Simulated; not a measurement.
Run report: GeSe, single-point calculation (part 1 of 2)

GeSe (slab, 8 atoms in the cell), computed with DFT PBE+D3(BJ), scalar-relativistic, plane waves, PAW, PAW set soft_1, no spin polarisation.

The structure derives from an entry of the Crystallography Open Database. Figures and captions count atoms from 1; the log counts them from 0 in places.

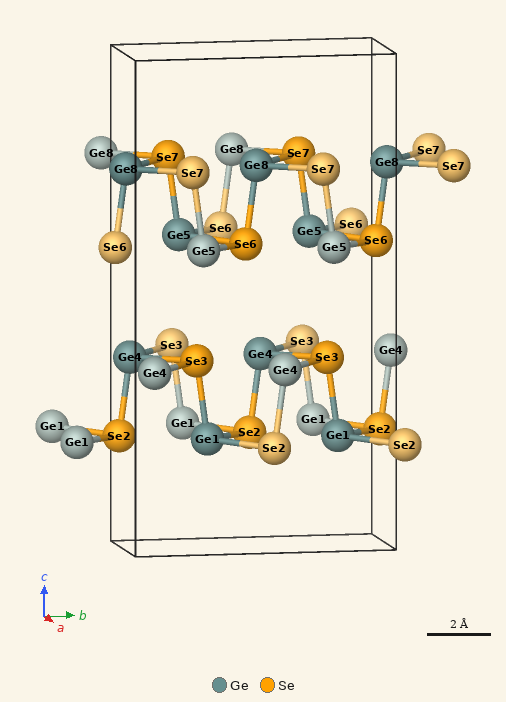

Fig. 1: The structure as given in the input (ball-and-stick view of the 1 × 2 repeat of the cell, with the vacuum cut short, seen slightly off an axis; neighbours outside the cell are drawn fainter; atoms are numbered from 1 in the order of the input).

Input file
```yaml
crystal:
  lattice:
    - [3.962857228, 0.0, 0.0]
    - [0.0, 4.2334887882, 0.0]
    - [0.0, 0.0, 22.7020386068]
  atoms:
    - { symbol: Ge, position: [0.75, 0.5989648957, 0.2021365151] }
    - { symbol: Se, position: [0.25, 0.0174857412, 0.198220084] }
    - { symbol: Se, position: [0.75, 0.5174857412, 0.3127921429] }
    - { symbol: Ge, position: [0.25, 0.0989648957, 0.3088757118] }
    - { symbol: Ge, position: [1.25, 1.4739648957, 0.480130021] }
    - { symbol: Se, position: [0.75, 0.8924857412, 0.4762135899] }
    - { symbol: Se, position: [1.25, 1.3924857412, 0.5907856488] }
    - { symbol: Ge, position: [0.75, 0.9739648957, 0.5868692177] }
basis:
  ecutwfc: 420
kpoints:
  mp_grid: { grid: [7, 6, 1] }
hamiltonian:
  xc: pbe
  pseudopotentials: { kind: paw, paw: { folder: soft_1 } }
  dispersion: d3bj
scf:
  occupations: { method: gaussian, width: 0.05 }
output:
  forces: true
  eigenvalues: true
  write_density: true
  write_potential: true
  elf: true
  volumetric_format: npy
efield:
  axis: 3
  dipole_correction: true
  ramp_width: 0.04
```

Machine: 2 threads of Arm Neoverse V2, 24 GiB of memory available, shared host.

Launch command:
```bash
dft run input.yaml --threads 2 --pin off --max-ram 6144MiB --backend cpu --events-out ev --progress --plain --runs-dir out
```

Output
```
Engine: dft, aarch64-unknown-linux-gnu
Pseudopotentials: kind: paw
Pseudopotential: Ge, paw, valence charge 14, recommended cutoff 420 eV (normal), [file]
Pseudopotential: Se, paw, valence charge 16, recommended cutoff 420 eV (normal), [file]
Functional definition: PBE
  parameter kappa = 0.804
  parameter beta = 0.06672455060314922
  exchange = pbe_x(kappa = kappa, mu = beta*pi^2/3)
  correlation = pbe_c(beta = beta)
Crystal: 8 atoms, lattice volume = 380.866 Å³
Basis set: ecut = 420 eV, 7421 PW (Γ), exchange–correlation on 54×60×320 points (8 copies of the dense FFT grid, shifted against one another)
Bands: 72, of which v1, the nominal top of the filled ones, is band 60 counted from 1 (59 counted from 0)
Symmetry: 2 space group operations
Space group: Pm (ITA 6), of the structure as read, at distance tolerance 7.2e-5 Å
k-points: 16 of 42 (time reversal used)
Non-local potential: Ge, projectors of the file, l = 0: 2, l = 1: 2, l = 2: 3, l = 3: 1
Non-local potential: Se, projectors of the file, l = 0: 2, l = 1: 2, l = 2: 3, l = 3: 1
PAW form: soft (Blöchl's): semilocal exchange-correlation on the pseudo side does not see the compensation charge
PAW one-centre angular grid: Ge, 590 points (default); XC on 64 Gauss nodes
PAW one-centre angular grid: Se, 590 points (default); XC on 64 Gauss nodes
Initial density: superposition of atomic densities (neutral atoms: chi_scale 0, normalization atom)
Initial wavefunctions: pseudopotential atomic-orbital guess
Functional: x = pbe(κ = 0.804, μ = 0.2195149727645171), c = pbe(β = 0.06672455060314922)
iter 1 solved again at ethr=1.55e-3 eV; its pass at ethr=3.10e-3 eV (dr2=1.86e0 eV) is discarded
SCF iter   1: F=—  HF=-39060.615692 eV  |F-HF|=—  |Δ(HF+E_count)|=         —  Δρ=1.79e-2  dr2=1.86e0  ethr=1.55e-3  p=-0.000 e·Å  D=-4.04e-6 V/Å  ΔV_dip=0.00 eV  dr2_dipole=3.70e-6  V_vac-E_F(+/−)=5.11/5.11 eV  ⟨swp⟩=1.3  Hψ=5680  notcnv=0
efield: sawtooth ramp at fractional position 0.8745 (placed from the atoms, in the widest stretch of the axis that holds none; the zero of the levels goes with the place), width 0.0400; the density the first Hamiltonian is built on has a dipole p = -0.000 e·Å; the dipole correction subtracts the counter field D = -4.04e-6 V/Å, which shifts the + side's vacuum level by +0.00 eV against the − side's; the planar-averaged density in the ramp window peaks in size at 7.1e-6 e/Å³
preconditioner: auto → Resta (q_TF=auto, 2.251 Å⁻¹)  ε∞=2.7  [insulator: Δε(μ)=1.378 eV  Ē_g=9.131 eV  σ=0.050 eV  W_gap=1.00  n_scr=84 (ndim 8)  ℏωp=12.0 eV  f_vac=0.454  D(μ)=0.00/eV (n_scr^D=0)  ε∞_Penn≈2.7  vacuum switching on, ρ_ref=6.0e-3 e/Å³]
SCF iter   2: F=—  HF=-39060.200496 eV  |F-HF|=—  |Δ(HF+E_count)|=   4.15e-1  Δρ=8.52e-3  dr2=2.55e-1  ethr=1.55e-3  p=-0.001 e·Å  D=-3.31e-4 V/Å  ΔV_dip=0.01 eV  dr2_dipole=5.93e-7  V_vac-E_F(+/−)=4.62/4.61 eV  ⟨swp⟩=2.9  Hψ=1796  notcnv=0  defer=8
SCF iter   3: F=—  HF=-39060.183145 eV  |F-HF|=—  |Δ(HF+E_count)|=   1.74e-2  Δρ=3.37e-3  dr2=6.90e-2  ethr=2.13e-4  p=-0.000 e·Å  D=-6.56e-5 V/Å  ΔV_dip=0.00 eV  dr2_dipole=3.09e-6  V_vac-E_F(+/−)=4.37/4.37 eV  ⟨swp⟩=2.2  Hψ=2323  notcnv=0  defer=96
SCF iter   4: F=—  HF=-39060.188913 eV  |F-HF|=—  |Δ(HF+E_count)|=   5.77e-3  Δρ=1.54e-3  dr2=7.11e-2  ethr=5.75e-5  p=-0.001 e·Å  D=-4.62e-4 V/Å  ΔV_dip=0.01 eV  dr2_dipole=8.12e-6  V_vac-E_F(+/−)=4.05/4.04 eV  ⟨swp⟩=2.1  Hψ=1368  notcnv=0  defer=96
SCF iter   5: F=—  HF=-39060.183756 eV  |F-HF|=—  |Δ(HF+E_count)|=   5.16e-3  Δρ=5.87e-4  dr2=4.15e-3  ethr=5.75e-5  p=-0.000 e·Å  D=-1.37e-4 V/Å  ΔV_dip=0.00 eV  dr2_dipole=5.61e-7  V_vac-E_F(+/−)=4.10/4.09 eV  ⟨swp⟩=2.0  Hψ=1311  notcnv=0  defer=96
SCF iter   6: F=—  HF=-39060.184127 eV  |F-HF|=—  |Δ(HF+E_count)|=   3.71e-4  Δρ=2.18e-4  dr2=2.20e-4  ethr=3.46e-6  p=-0.000 e·Å  D=-2.22e-4 V/Å  ΔV_dip=0.01 eV  dr2_dipole=3.72e-8  V_vac-E_F(+/−)=4.04/4.04 eV  ⟨swp⟩=2.0  Hψ=1228  notcnv=0  defer=96
SCF iter   7: F=—  HF=-39060.184319 eV  |F-HF|=—  |Δ(HF+E_count)|=   1.92e-4  Δρ=5.77e-5  dr2=1.55e-5  ethr=1.84e-7  p=-0.000 e·Å  D=-1.02e-4 V/Å  ΔV_dip=0.00 eV  dr2_dipole=1.39e-6  V_vac-E_F(+/−)=4.02/4.02 eV  ⟨swp⟩=2.0  Hψ=2015  notcnv=0  defer=96
SCF iter   8: F=—  HF=-39060.184326 eV  |F-HF|=—  |Δ(HF+E_count)|=   7.52e-6  Δρ=2.25e-5  dr2=3.43e-6  ethr=1.29e-8  p=-0.001 e·Å  D=-3.14e-4 V/Å  ΔV_dip=0.01 eV  dr2_dipole=1.52e-6  V_vac-E_F(+/−)=4.02/4.01 eV  ⟨swp⟩=2.0  Hψ=2112  notcnv=0  defer=96
SCF iter   9: F=—  HF=-39060.184329 eV  |F-HF|=—  |Δ(HF+E_count)|=   2.34e-6  Δρ=1.65e-5  dr2=7.95e-6  ethr=2.86e-9  p=-0.000 e·Å  D=-1.19e-6 V/Å  ΔV_dip=0.00 eV  dr2_dipole=5.41e-6  V_vac-E_F(+/−)=4.02/4.02 eV  ⟨swp⟩=2.0  Hψ=1312  notcnv=0  defer=96  recentre
SCF iter  10: F=—  HF=-39060.184328 eV  |F-HF|=—  |Δ(HF+E_count)|=   1.22e-6  Δρ=9.09e-6  dr2=6.52e-7  ethr=2.86e-9  p=-0.001 e·Å  D=-2.55e-4 V/Å  ΔV_dip=0.01 eV  dr2_dipole=3.08e-7  V_vac-E_F(+/−)=4.02/4.01 eV  ⟨swp⟩=2.0  Hψ=1236  notcnv=0  defer=96
SCF iter  11: F=-39060.184328 eV  HF=-39060.184328 eV  |F-HF|=8.16e-9  |Δ(HF+E_count)|=   2.63e-7  Δρ=1.69e-6  dr2=1.65e-8  ethr=8.33e-11  p=-0.000 e·Å  D=-2.11e-4 V/Å  ΔV_dip=0.00 eV  dr2_dipole=4.04e-9  V_vac-E_F(+/−)=4.02/4.01 eV  ⟨swp⟩=13.6  Hψ=8586  notcnv=0
WARN: dispersion: an atom stands within reach of a switch of its C6 between two reference coordination numbers of its element: through that C6 alone, e_disp changes by 0.025 eV or more while the distances to its neighbours run over a stretch of 0.05 Å that contains this geometry (sites counted from 0 in the run's list of atoms or, in a supercell that it derives, in that cell's: here a list of 8) — site 3 (Ge): coordination number 3.205 (about 2.98 to 3.43 with every neighbour 0.05 Å farther or nearer), switch near 3.408 between the references 2.919 (weight 0.83) and 3.897 (weight 0.17), e_disp changing by some 0.03 eV; site 4 (Ge): coordination number 3.207 (about 2.98 to 3.44 with every neighbour 0.05 Å farther or nearer), switch near 3.408 between the references 2.919 (weight 0.83) and 3.897 (weight 0.17), e_disp changing by some 0.03 eV; some 0.05 eV in sum. This is how the published method behaves, and the energy and the forces stay consistent. Where you compare this geometry's total energy with another's, compare their components.e_disp too, and, where the geometries are yours to choose, keep both on one side of the switch, which a site's coordination number tells: a relaxation that ends in reach of it can search the other side under relax.adjacent_minimum: search, except where no move that the cell, the constraints and the symmetry allow carries the atom there
SCF 1 converged in 11 iterations: F = -39060.184328 eV  dr2 = 1.65e-8
  greatest PAW one-centre occupation: 1.000 electrons in one spin orbital (limit 2), on the Se atom at site 2 (counted from 0), in its partial waves of l = 2
```

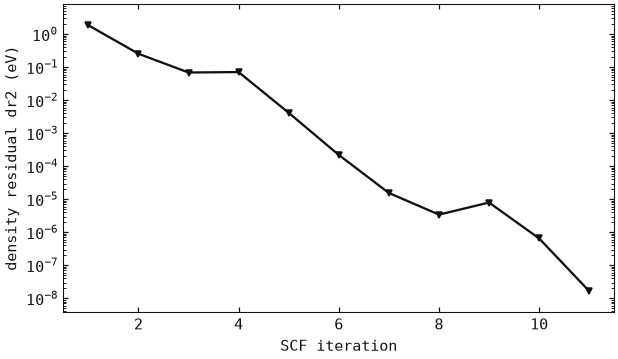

Fig. 2: Convergence of the self-consistent field: density residual dr2 against the SCF iteration. The residual comes down, with one marked jump up, by a factor of about 2.5, at step 9.

```
WARN: The output density's exchange-correlation potential varies sharply where the density is thin. Do not read a vacuum level from v_tot or v_xc, or from such a field of the output density. On a cell that repeats whose density bears no net charge and no dipole along the vacuum's axis use v_es (v_loc + v_h of the components); under efield.dipole_correction with no amplitude use v_es + v_field, which holds any external_charges[].barrier, or the levels of the report's work_function block, which leave it out; under a non-zero efield.amplitude the vacuum is tilted and has no level; on a cell that repeats and bears such a dipole with no correction it is tilted too, and efield.dipole_correction with no amplitude gives each side of its ramp a level where efield: is served; in a cell that repeats whose density bears a net charge (total_charge, or a fill off its count) it is curved and has none; of a slab under crystal.periodic whose density bears no net charge use v_es, which has a level on each side, short of where the two are joined; of another it falls or rises all the way out and has none; of a slab beside external_charges read slab_vacuum_level instead, which it has where they leave it neutral. The grid or the basis barely resolves most such structure, and the values can differ between equally converged runs; as a rule a tighter scf.convergence.dr2_threshold does not remove it. Where the density itself ripples (under the LDA too) a higher basis.ecutwfc lessens it. The files hold the spikes' plane waves up to the density's cutoff. Files: v_tot_of_output_density and the like, and their columns of v_z.tsv (output.write_potential); v_xc_of_output_density and the like, and their columns of v_comp_z.tsv (output.write_potential_components). Measured: with its Gaussian average of σ = 0.25 Å subtracted twice, the exchange-correlation potential is over 0.1 eV at 4 of the grid points where the equally averaged density (valence and model cores) is under 1e-3 e/Å³, and 0.124 eV at the most among them, at an averaged density of 2.0e-8 e/Å³. See output.write_potential in the manual, Limitations
SCF converged after 11 iterations
Free energy (F): -39060.184328 eV
Harris-Foulkes:  -39060.184328 eV  (|F-HF|=8.16e-9)
Internal energy: -39060.184328 eV  (E = F + TS)
E sigma→0 (E₀):  -39060.184328 eV
Fermi energy:    2.223633 eV
Dipole field:    D = -0.000149 V/Å  (p = -0.000314 e·Å, saw-weighted, corrected)
Work function:   Φ+ = 4.0165 eV   Φ− = 4.0132 eV
Levels:          The Fermi level and band energies are counted from a zero that moves with the ramp; work functions are not
--- Per-component energies (eV) ---
  E_band       = -2903.351639
  E_kinetic    = 803.637359
  E_local      = -87777.518713  (includes V_loc(G=0)·N_el)
  E_nonlocal   = -567.801390
  E_hartree    = 43564.537652
  E_xc         = -627.114335
  E_vxc        = -620.246979  (∫ρ·V_xc dr)
  E_paw        = -16546.554305  (= ΣΔE_a)
  E_vpaw       = -1870.498894  (= ΣTr[D̂ρ^β])
  E_aug_tail   = -0.001501  (compensation charges beyond the density's cutoff)
  E_efield     = 0.000000  (sawtooth field / dipole correction)
  E_vefield    = 0.000000  (∫n·V_field dr)
  E_ewald      = 22092.835851
  E_disp       = -2.204944  (pairwise vdW)
  E_smearing   = -0.000000  (= −TS)
  E_closure    = -0.000000  (closes the sum)
  Σ components = -39060.184328   (vs F -39060.184328, Δ=0.00e0)
--- Forces (eV/Å), atoms counted from 1 ---
  atom   1  Ge    -0.00000000     0.00721516     0.00178569
  atom   2  Se     0.00000000    -0.01482337    -0.01452656
  atom   3  Se     0.00000000    -0.00652865     0.08465118
  atom   4  Ge    -0.00000000    -0.00755941     0.16413580
  atom   5  Ge    -0.00000000     0.01717889    -0.14640129
  atom   6  Se     0.00000000     0.00151712    -0.07319341
  atom   7  Se     0.00000000     0.00201304    -0.00520759
  atom   8  Ge    -0.00000000     0.00097953    -0.01125427
  max |Σ_I F_I| component: 1.05e-5 eV/Å
--- Band table (eV; the first three rows and the last of 16) ---
```

Run time: the PBE+D3(BJ) single point behind this (8 atoms in its input) took 29 s (wall time) on 2 threads of Arm Neoverse V2. The machine was shared with other jobs. The program was a development build.
